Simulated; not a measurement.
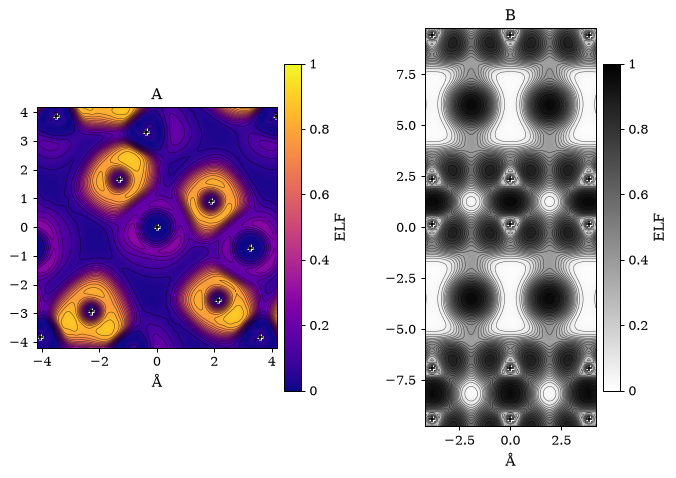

The electron localisation function of 2 systems, each on a plane through atoms (crosses mark nuclei in the plane).

These are results of DFT r2SCAN, scalar-relativistic, plane waves, PAW, not measurements.

System 1: Al2InN3, the (101) plane of the conventional cell. Space group P1; a generated structure, not necessarily the stable one.

System 2: Si, the (100) plane of the conventional cell. Space group R-3m; not relaxed (largest force 1.8 eV/Å).

> Match each panel to its system.

Panel A is system 1, Al2InN3: the plane holds In, Al and N. In–N (2.09 Å): the ELF peaks at about 0.85 in the valence shell of N, 0.7 Å from its nucleus, and is about 0.25 at the midpoint (no localised pair shows between them). Panel B is system 2, Si: the plane holds Si. Si–Si (2.21 Å): the ELF peaks at about 0.95 between the atoms; a covalent bond.

Run times: of two timed runs behind this (r2SCAN single point; inputs of 4 to 24 atoms), the shorter took 20 s of wall time and the longer 61 s, on 2 to 4 threads of Arm Neoverse V1 or Arm Neoverse V2. The hosts were shared, and the program was a development build.
